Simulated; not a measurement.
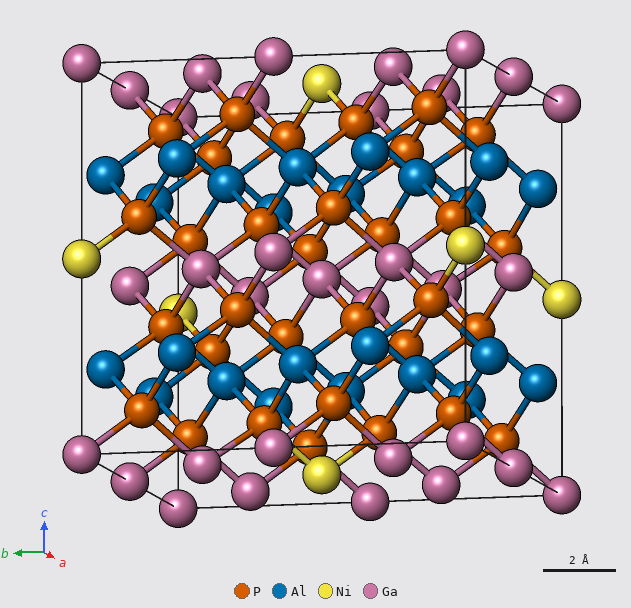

View from a general direction, drawn as a ball-and-stick model. Atoms at the boundary of the drawn cell (a repeat of the simulation cell) (the box) are drawn once for each face, edge or corner they touch.

Edges and angles: a = 11.02 Å, b = 11.02 Å, c = 11.00 Å, α = 90.00°, β = 90.00°, γ = 90.00°.

A stick is drawn for Al–P up to 2.96 Å, Ga–P up to 2.98 Å, Ni–P up to 2.88 Å (cut-off distances).

The composition is Al8Ga7NiP16.

> What are the neighbours of Ga?

Four P in a tetrahedral arrangement at about 2.4 Å.

> How do the bonded atoms link up through the crystal?

The bonds build a three-dimensional framework.

Source of the structure: a structure listed in the Materials Project, repeated into a supercell with a point defect put in. The atoms were relaxed in a fixed cell with DFT PBE, scalar-relativistic, plane waves, PAW.

Time and hardware: the PBE relaxation behind this (32 atoms in its input) took 2.7 min of wall time on 4 threads of Arm Neoverse V2, with a peak memory of 2.2 GiB. The host was shared, and the program was a development build.
